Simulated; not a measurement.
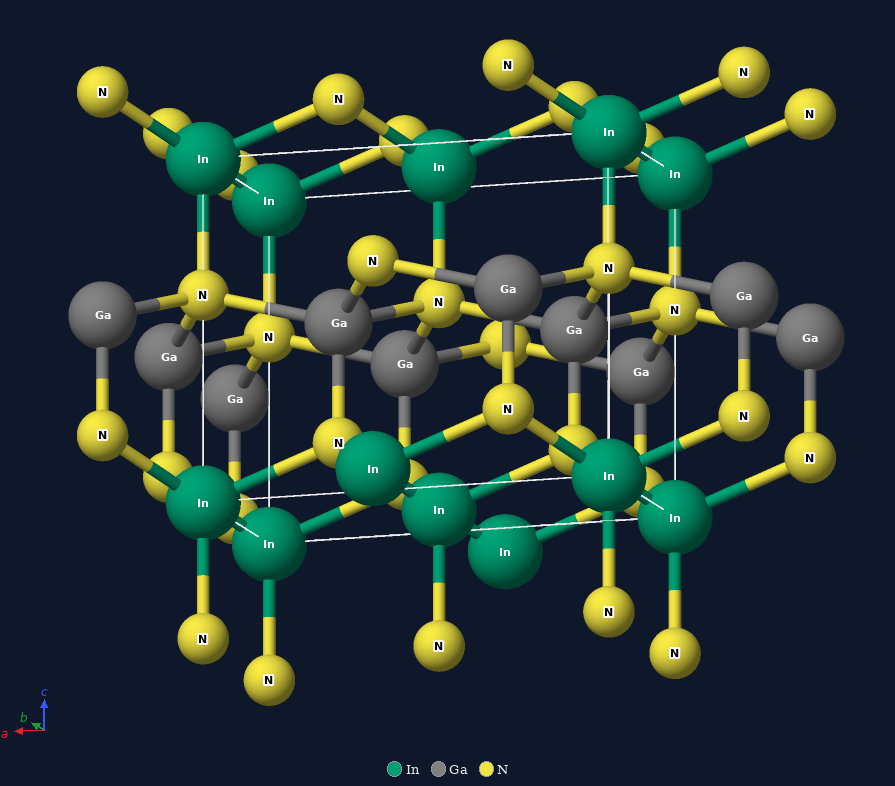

View from a general direction, drawn as a ball-and-stick model. Lines trace the edges of the conventional unit cell. Atoms outside the box are added where they are bonded to one inside.

The composition is InGaN2.

What is the coordination of In?

Answer. Each In has four N in a distorted tetrahedral arrangement.

Which atoms are bonded to Ga?

Answer. Four N in a distorted tetrahedral arrangement.

Is the bonded network molecular, chain-like, layered or three-dimensional?

Answer. The bonds build a three-dimensional framework.

It derives from a structure listed in the Materials Project. The cell was then strained or its atoms displaced on purpose. It was run through an electronic-structure code as a DFT input.

At this level of theory the run's own cell isn't at rest (stretched, at -14 GPa and force components up to 0.7 eV/Å), so its distances can differ from those at equilibrium, the more so the softer the solid.

The r2SCAN single point behind this (4 atoms in its input) needed 53 s of wall time on one thread of AMD EPYC 7R43 (Zen 3), with a peak memory of 0.74 GiB. The host was shared, and the program was a development build.
